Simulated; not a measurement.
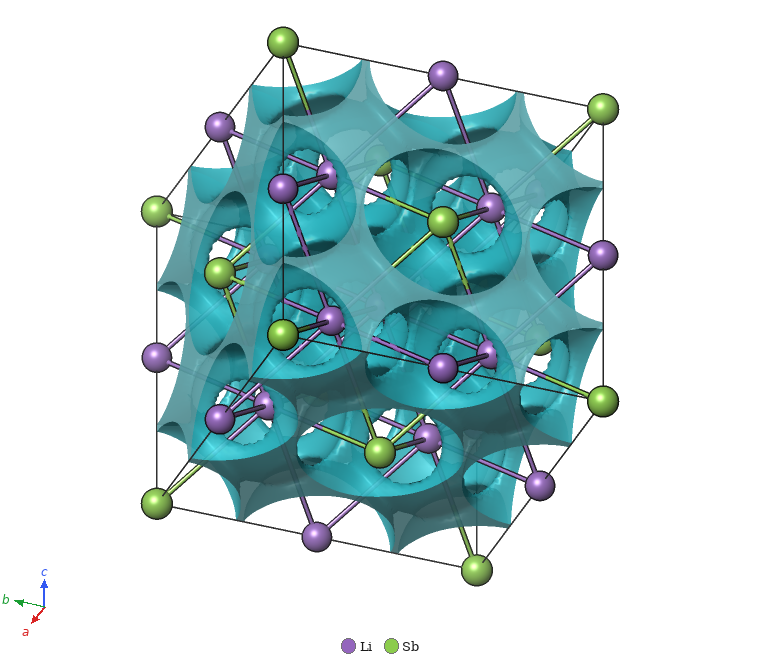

The teal surface encloses the points that the centre of a probe sphere of radius 0.20 Å can occupy in Li3Sb in space group Fm-3m, computed on a grid of about 0.14 Å (1×1×1 cells shown, view from a free direction; pale faces close the region where the box cuts it).

Hard-sphere model; covalent radii (Cordero): Li 1.28 Å, Sb 1.39 Å.

Origin of the cell: the end point of a relaxation with the program, DFT, HSE06, plane waves, PAW.

```cif
data_structure
_symmetry_space_group_name_H-M 'Fm-3m'
_symmetry_Int_Tables_number 225
_cell_length_a 6.5171
_cell_length_b 6.5171
_cell_length_c 6.5171
_cell_angle_alpha 90.000
_cell_angle_beta 90.000
_cell_angle_gamma 90.000
_cell_volume 276.79
loop_
_atom_site_label
_atom_site_type_symbol
_atom_site_symmetry_multiplicity
_atom_site_Wyckoff_symbol
_atom_site_fract_x
_atom_site_fract_y
_atom_site_fract_z
_atom_site_occupancy
Li1 Li 8 c 0.25000 0.75000 0.75000 1
Li2 Li 4 b 0.50000 0.00000 0.00000 1
Sb1 Sb 4 a 0.00000 0.00000 0.00000 1
```

### Describe the connectivity of the accessible space.

Where they connect, they form a three-dimensional network.

### What share of the cell can the probe's centre reach?

About 19 % of the volume (52 Å³ of 276.8 Å³).

### Give the largest included and the largest free sphere.

The largest sphere that fits anywhere has a diameter of 1.03 Å; the largest that can travel through the crystal, about 0.8 Å.

### How does the connectivity change as the probe shrinks?

Below a radius of about 0.41 Å the space forms a three-dimensional network. These are grid estimates, good to about 0.05 Å.

Run time: the HSE06 relaxation behind this (4 atoms in its input) needed 30 s (wall time) on 2 threads of Arm Neoverse V2. The command was `dft run input.yaml --threads 2 --pin off --max-ram 2211MiB --backend cpu --events-out ev --progress --plain --runs-dir out`. The host was shared, and the program was a development build.
